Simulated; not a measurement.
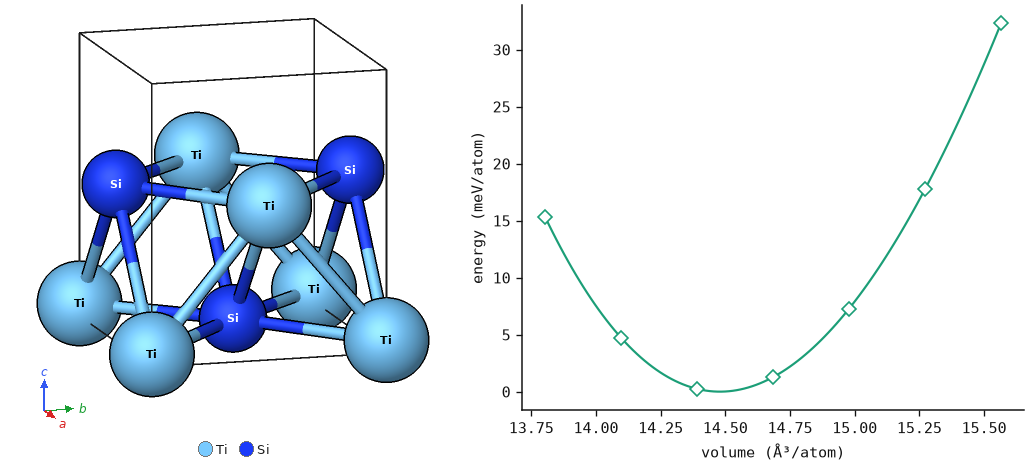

Plotted: energy against volume for TiSi, space group Amm2 (No. 38). The conventional cell is drawn beside the plot.

Cell as given: a = 3.799 Å, b = 2.800 Å, c = 2.800 Å, α = 80.36°, β = 90.00°, γ = 90.00°; 2 atoms.

Computed with an electronic-structure code: plane-wave DFT, no spin polarisation; energies at scaled volumes of the given cell, shape and fractions fixed, counted from the fit's minimum, third-order Birch-Murnaghan fit. Level: r2SCAN.

```json
{"setting": "k mesh", "value": "7×10×10"}
{"setting": "occupations", "value": "Fermi–Dirac"}
{"setting": "smearing width", "value": "0.05 eV"}
{"setting": "potentials", "value": "built-in PAW"}
{"setting": "wave cutoff", "value": "500 eV"}
{"setting": "density cutoff", "value": "2000 eV"}
```

This calculation gives: equilibrium volume 14.48 Å³/atom and bulk modulus 144 GPa.

Now the level changes from r2SCAN to PBEsol. The second calculation uses wave cutoff 420.0 eV. How do these quantities change?

The equilibrium volume falls from 14.48 to 14.22 Å³/atom (−1.8 %) and the bulk modulus hardly changes (144 and 147 GPa).

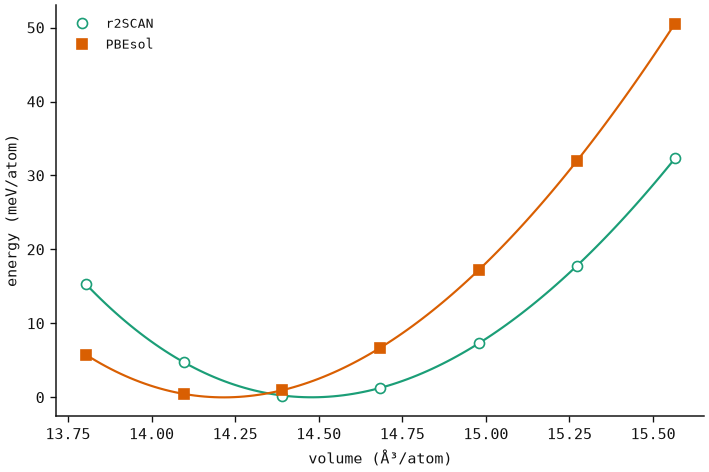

The two results together.

For both, limits of the calculation: the atomic fractions, and in a volume scan the shape, are frozen while scaling, which makes layered, chain and framework solids too stiff.

V0 and the bulk modulus come from third-order Birch–Murnaghan fits.

Wall times with 2 atoms in the input: PBEsol single point (7 runs), 3.1 to 4.7 s each on one thread; r2SCAN single point (7 runs), 12 to 18 s each on 2 threads; PBEsol equation of state, 26 s on one thread; r2SCAN equation of state, 98 s on 2 threads. They ran on Intel Xeon at 2.3 GHz or Intel Xeon at 2.5 GHz (Skylake/Cascade Lake). The times give a sense of scale, and aren't a controlled comparison. The hosts were shared, and the program was a development build.
